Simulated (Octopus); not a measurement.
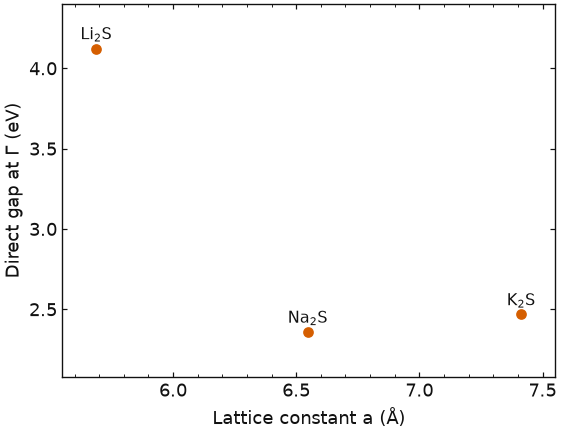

Direct gap at Γ, for three antifluorite-type crystals against the lattice constant, each in its database cell. All by Octopus with PBEsol, without spin-orbit coupling, no moments; potentials: pseudodojo_pbesol (PseudoDojo 0.4, PBEsol).

**How does the value at Γ change from Li to K?**

Li2S 4.12, Na2S 2.36 and K2S 2.47 eV: it doesn't move in one direction down the group.

| compound | a (Å) | k mesh | Γ (eV) | smallest gap found (eV) |
| --- | --- | --- | --- | --- |
| Li2S | 5.689 | 8×8×8 | 4.12 | 3.22 |
| Na2S | 6.547 | 7×7×7 | 2.36 | 2.36 |
| K2S | 7.414 | 6×6×6 | 2.47 | 2.27 |

LDA, GGA and most meta-GGA functionals understate gaps. K2S: the cell is a database's computed one. The cells aren't all at rest for this functional, so they lie at different pressures. In Li2S and K2S the smallest gap is indirect or lies off these points.

Time and hardware: 3 timed runs behind this (PBEsol single point; inputs of 3 atoms) took 2.3 to 6.4 min of wall time each, on one thread of Arm Neoverse V1 or Intel Xeon 6975P-C (Granite Rapids). The hosts were shared with other jobs, which can slow a run.
